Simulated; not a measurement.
A series of calculations on Zn₈PS₇

## 1. Relaxation

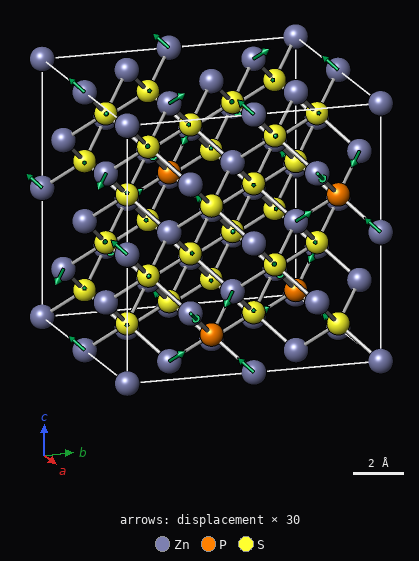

This is a relaxation of a defect cell of composition Zn₈PS₇. The starting structure is drawn; green arrows show the displacements, 30 times their true length.

A ball-and-stick model of the conventional cell (4 times the calculation's cell), seen slightly off an axis. Lengths and directions refer to the drawn axes.

Case: P on a S site (d), charge +0, atoms relaxed at the host's cell.

Theory: DFT PBE, scalar-relativistic, plane waves, PAW. Settings: plane-wave cutoff 420 eV; k-point mesh 2 × 2 × 2; occupations gaussian; smearing width 0.01 eV; collinear spin; atoms relaxed in a fixed cell; force threshold 0.025 eV/Å; at most 45 steps.

### Atoms of which element are displaced furthest, and by how much?

Zinc: up to 0.032 Å, against 0.007 Å for sulfur.

### Describe the change and its energy.

After 2 geometry steps the energy has fallen by 18.0 meV per cell of the calculation. Largest force component: 0.16 eV/Å at the start, 0.0066 eV/Å at the end. The largest moves, 0.032 Å, are those of Zn atoms. By element the largest moves are Zn 0.032 Å, S 0.007 Å. P stays in place. The cell stays as it was. Among the contacts that change: P–Zn 2.357 → 2.325 Å. Cost: 22 s on 4 threads of Intel(R) Xeon(R) Processor @ 2.50GHz (Skylake/Cascade Lake) (shared host), peak memory 0.95 GiB.

Limits of the set-up: the k-point mesh may be coarse for a cell with partly filled bands; the periodic images lie only 7.7 Å apart, so the values are limited by the cell's size.

## 2. Relaxation

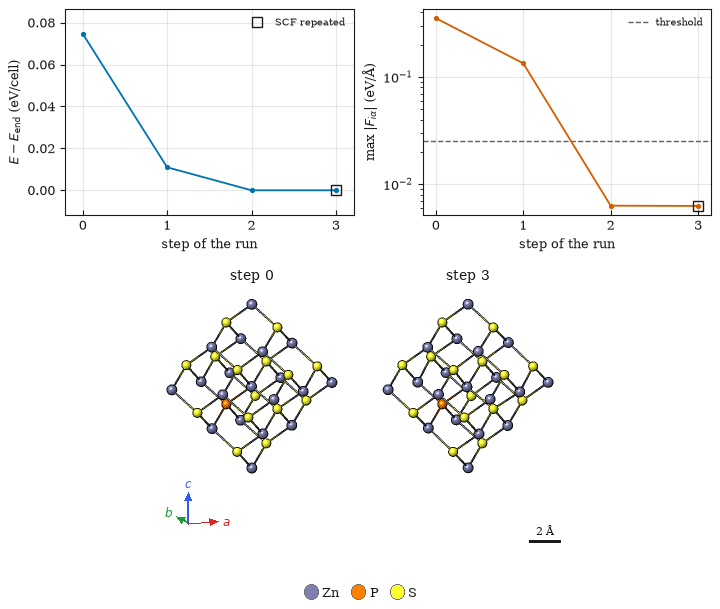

First and last geometry of a relaxation of a defect cell of composition Zn8PS7 (cell charge −1), with the history of the run. The picture is a ball-and-stick view of the atoms within 5.8 Å of the atom that moves most (axes of the conventional cell (4 times the calculation's cell)), seen slightly off an axis. Lengths and directions refer to the drawn axes.

Case: P on a S site (d), charge -1, atoms relaxed at the host's cell.

These are results of DFT PBE, scalar-relativistic, plane waves, PAW, not measurements. Set-up: plane-wave cutoff 420 eV; k-point mesh 2 × 2 × 2; occupations gaussian; smearing width 0.01 eV; no spin polarisation; atoms relaxed in a fixed cell; force threshold 0.025 eV/Å; at most 45 steps.

Did the run converge, and what did it change?

Answer. It converged. The largest moves, 0.054 Å, are those of Zn atoms. By element the largest moves are Zn 0.054 Å, S 0.006 Å. P stays in place. The lattice vectors keep their values. Some distances before and after: P–Zn 2.325 → 2.271 Å, S–Zn 2.364 → 2.380 Å. Among the angles between lasting bonds that change: Zn–S–Zn 111.2° → 113.8°. Over 2 accepted moves (3 points after the start) the energy falls by 74.7 meV per cell of the calculation. The largest force component goes from 0.35 to 0.0063 eV/Å. 1 step only repeated the SCF at the same geometry. The run took 15 s on 4 threads of Intel(R) Xeon(R) Processor @ 2.50GHz (Skylake/Cascade Lake) (shared host), peak memory 0.81 GiB.

Limits of the set-up: the periodic images lie only 7.7 Å apart, so the values are limited by the cell's size; the cell is charged, on a uniform background, and energies carry no finite-size correction.

## 3. Defect

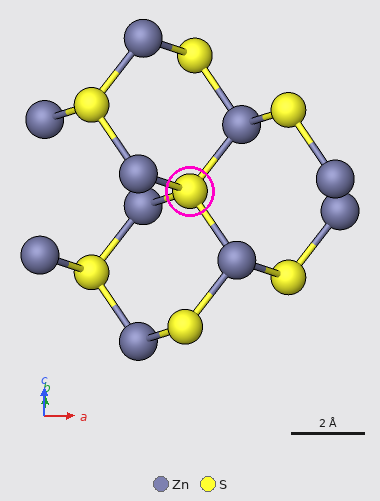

Perfect ZnS. A ball-and-stick model of the atoms within 5.4 Å of one point, in a slice 4.2 Å thick across the line of sight, seen from a free direction.

Theory: DFT PBE, scalar-relativistic, plane waves, PAW. Set-up: plane-wave cutoff 420 eV; k-point mesh 2 × 2 × 2; occupations gaussian; smearing width 0.01 eV; no spin polarisation. The cell is small and the k-mesh coarse, so the numbers are rough. A uniform background neutralises the charged cell. The axes drawn are those of the host's conventional cell.

A sulfur atom is replaced by phosphorus at the ringed place, in charge state +1. The supercell has 16 sites, and the atoms are relaxed at the host's cell.

Q: How do the neighbours respond?

A: In the host the S atom has 4 Zn at 2.36 Å; the P atom ends with 4 Zn at 2.38 Å.

The relaxed defect, seen from the same direction:

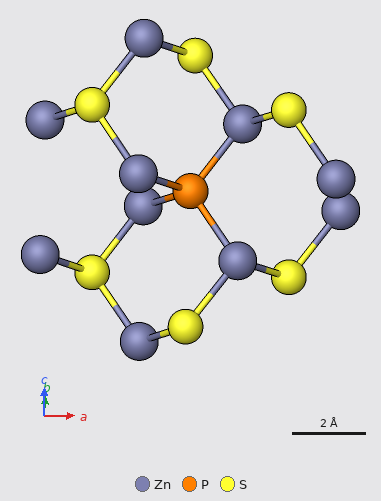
